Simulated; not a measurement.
Read the following structure.

```
Cu
1.0
     2.52059    0.00000    0.00000
    -1.26030    4.65948    0.00000
     0.00000    0.00000   24.96406
Cu
12
Cartesian
  1.2664 2.6413 7.5727
  0.0040 0.4891 7.8310
  0.0051 3.6742 9.4261
  1.2622 1.4933 9.7603
  0.0019 0.0075 11.3634
  -0.0010 2.5062 11.6737
  1.2613 1.0155 13.2904
  1.2584 3.5142 13.6007
  -0.0020 2.0284 15.2037
  -0.0051 4.5070 15.5380
  1.2563 3.0327 17.1331
  -0.0061 0.8804 17.3913
```

Q: Give a crystallographic description of this input.

A: The element is copper. The cell holds twelve atoms. The contacts within bonding distance build Cu layers parallel to (001).

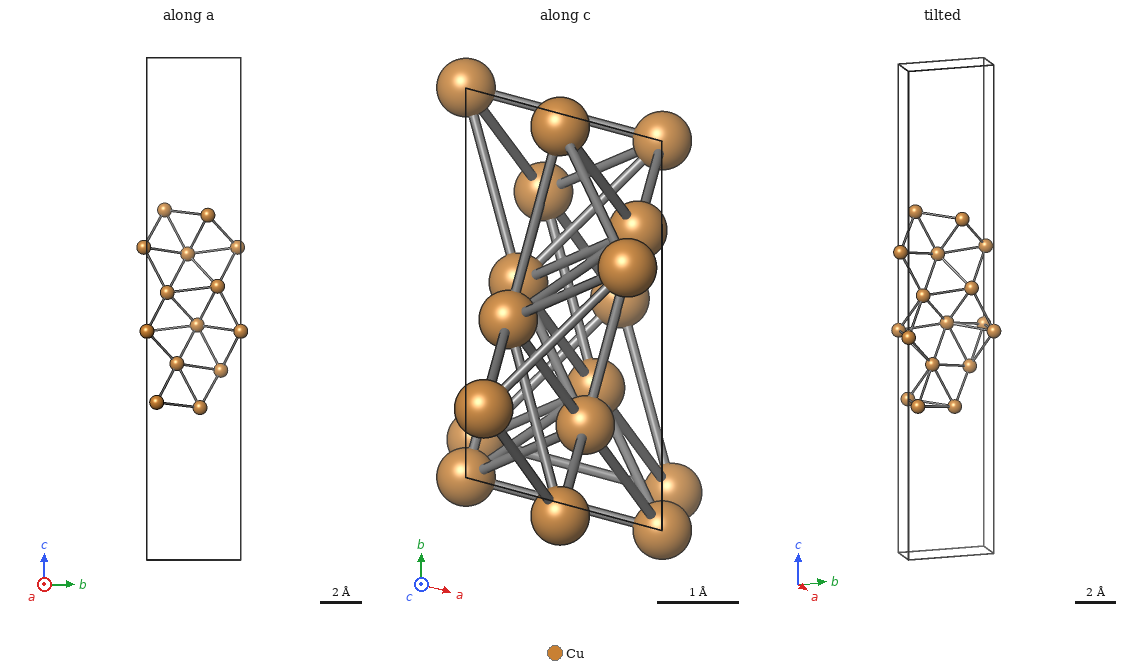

Ball-and-stick model, viewed along the a axis, along the c axis and slightly off an axis. The parallelepiped is the simulation cell.

The initial geometry was a structure based on an entry of the Materials Project, from which, or from its relaxed cell, a slab was cut. The atoms were relaxed in a fixed cell with the program, DFT PBEsol, scalar-relativistic, plane waves, PAW.

Run time: the PBEsol relaxation behind this (12 atoms in its input) took 6.4 min on 2 threads of Intel Xeon 6975P-C (Granite Rapids), with a peak memory of 1.9 GiB. The host was shared with other jobs. The program was a development build.
